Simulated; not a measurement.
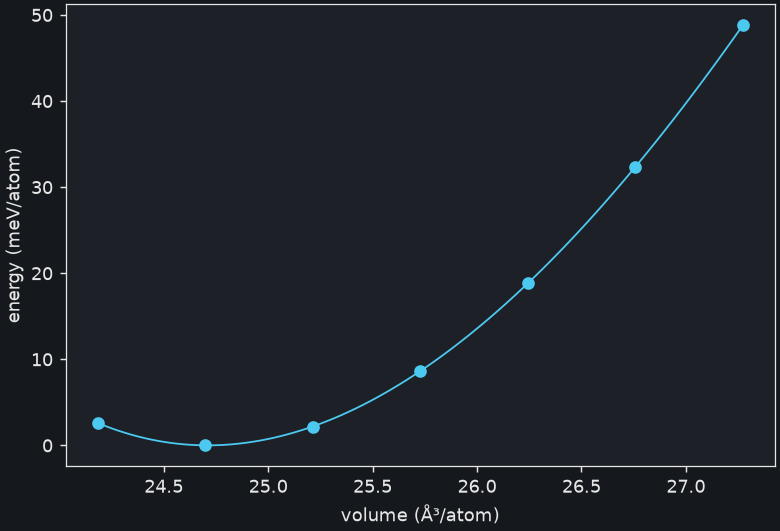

The plot gives the computed energy against volume for InP, space group P6_3mc (No. 186).

Starting cell:
```
In P
1.0
     4.16811    0.00000    0.00000
    -2.08406    3.60969    0.00000
     0.00000    0.00000    6.83999
In P
2 2
Direct
  0.33333 0.66667 0.00020
  0.66667 0.33333 0.50020
  0.33333 0.66667 0.37480
  0.66667 0.33333 0.87480
```

How it was computed, with an electronic-structure code: plane-wave DFT, no spin polarisation; energies at scaled volumes of the given cell, shape and fractions fixed, counted from the fit's minimum, third-order Birch-Murnaghan fit. Level: LDA.

- k mesh: 7×7×4
- occupations: Fermi–Dirac
- smearing width: 0.05 eV
- potentials: built-in PAW
- wave cutoff: 420 eV
- density cutoff: 1680 eV

From this curve and the settings, what does the calculation give for the pressure at the same points?

The pressure falls from 1.61 GPa at volume 24.18 Å³/atom to −5.54 GPa at 27.27 Å³/atom, and changes sign near 24.71 Å³/atom.

```
volume (Å³/atom)  pressure (GPa)
           24.18            1.61
           24.70            0.03
           25.21           -1.37
           25.73           -2.61
           26.24           -3.71
           26.76           -4.69
           27.27           -5.54
```

Caveats: the atomic fractions, and in a volume scan the shape, are frozen while scaling, which makes layered, chain and framework solids too stiff.

A run of the LDA equation of state behind this (4 atoms in its input) took 27 s on one thread of Intel Xeon at 2.3 GHz. The host was shared with other jobs. The program was a development build.
